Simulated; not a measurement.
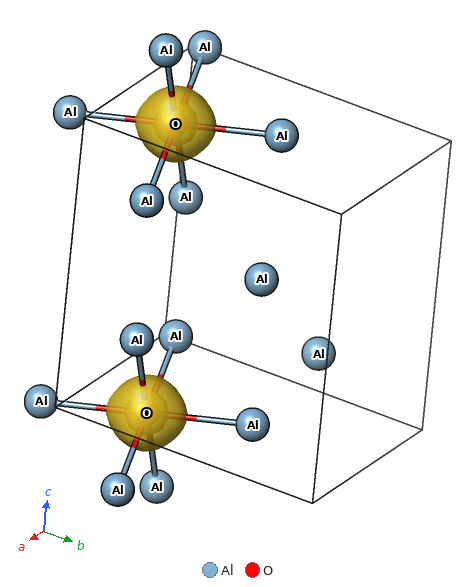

Al8O (distorted or defective cell). Isosurface of the electron localisation function at 0.75 (yellow), seen slightly off an axis. Only the valence region is drawn (cores and ρ < 0.01 e/Å³ removed). Sticks mark near contacts.

Computed pressure about 4 GPa in this cell; PAW files of the earlier set (soft_1).

These are results of DFT PBEsol+D3(BJ), scalar-relativistic, plane waves, PAW, not measurements.

### Describe the localisation domains.

The surface consists of one region wrapped around O (its valence shell), counted in one cell of 9 atoms. Regions shared between cells count once. Along the contacts the grid gives the following. Al–O (2.03 Å): the ELF peaks at about 0.80 in the valence shell of O, 0.6 Å from its nucleus, and is about 0.60 at the midpoint. Al–O (2.09 Å): the ELF peaks at about 0.80 in the valence shell of O, 0.6 Å from its nucleus, and is about 0.55 at the midpoint.

### Does the calculation give a band gap?

It has no gap at the Fermi level at this level of theory.

The PBEsol+D3(BJ) relaxation behind this (9 atoms in its input) took 25 s of wall time on 4 threads of Intel Xeon Platinum 8488C (Sapphire Rapids), with a peak memory of 0.75 GiB. The host was shared, so the time is rough. The program was a development build.
